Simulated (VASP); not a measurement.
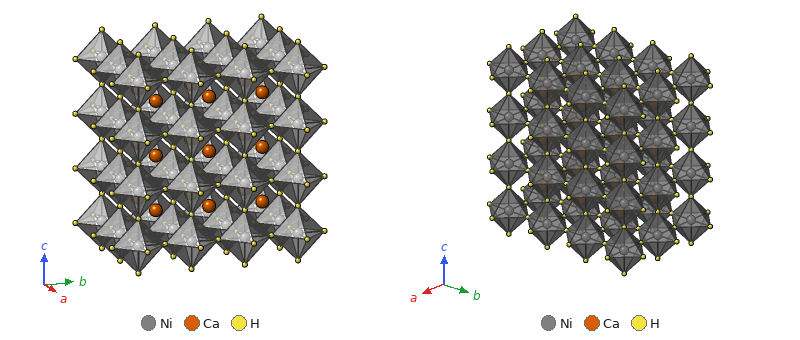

Polyhedra are drawn about Ni (bonds: H–Ni below 2 Å); other atoms are plain spheres. Two views of the same piece.

System CaNiH₃ (space group Pm-3m, No. 221); source of the atomic positions: an entry of the Crystallography Open Database, as set up for an electronic-structure calculation.

What figure surrounds each Ni atom, and what does it share with the other drawn polyhedra?

Answer. Ni: NiH6 octahedron, sharing corners with six neighbours.

How do these polyhedra hang together as a whole?

Answer. They form a three-dimensional framework of corner-sharing octahedra.

The PBE single point behind this (5 atoms in its input) took 75 s (wall time) on one MPI rank of Intel Xeon Platinum 8488C (Sapphire Rapids). Launch command: `mpirun -np 1 vasp_std > vasp.out`. The host was shared with other jobs.
